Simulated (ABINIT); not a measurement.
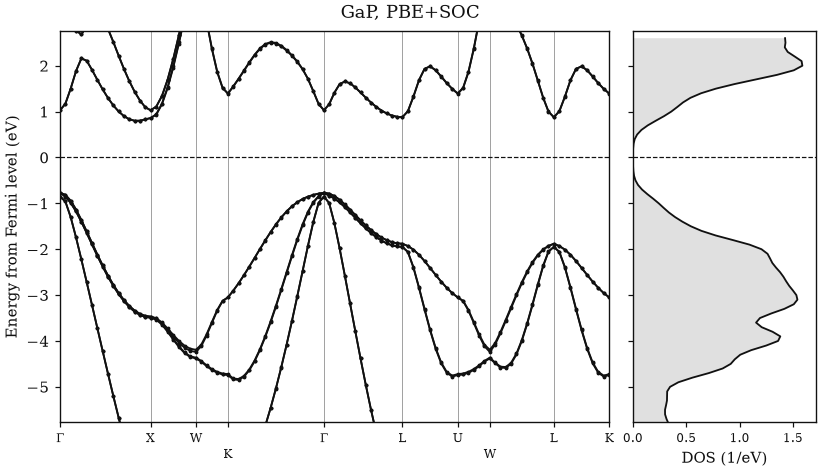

Band structure and density of states of zincblende GaP, space group F-43m, 2 atoms in the primitive cell (cubic a = 5.451 Å). Computed with ABINIT 10.8.3 (patched build): PBE, JTH PAW PBE v2.0, spin-orbit coupling, no magnetisation, 8×8×8 k mesh, 544 eV cutoff, Fermi-Dirac smearing of 0.05 eV. Energies are counted from the Fermi level. The path runs straight from each named point to the next. The DOS curve is built from the levels of the k mesh with Gaussians 0.55 eV wide, which also blur the band edges; ripples of that width can come from the mesh.

A semiconductor. The gap along this path is 1.57 eV and indirect, from the valence-band top at Γ to the conduction-band bottom between Γ and X; the smallest direct gap is 1.80 eV, at Γ. At X the lowest conduction band lies only 0.06 eV higher. The valence-band top at Γ is fourfold; a twofold level follows 0.08 eV lower. The direct gaps are 4.44 eV at U, 4.33 eV at X and 1.80 eV at Γ.

Measured GaP has its conduction bottom near X; the order of its valleys hangs on the functional and the volume. LDA, GGA and most meta-GGA functionals understate gaps.

Timing: the PBE band structure with spin-orbit coupling behind this (2 atoms in its input) needed 5.3 min of wall time on one thread of Arm Neoverse V1. The command was `abinit run.abi > log 2>&1`. The host was shared with other jobs.
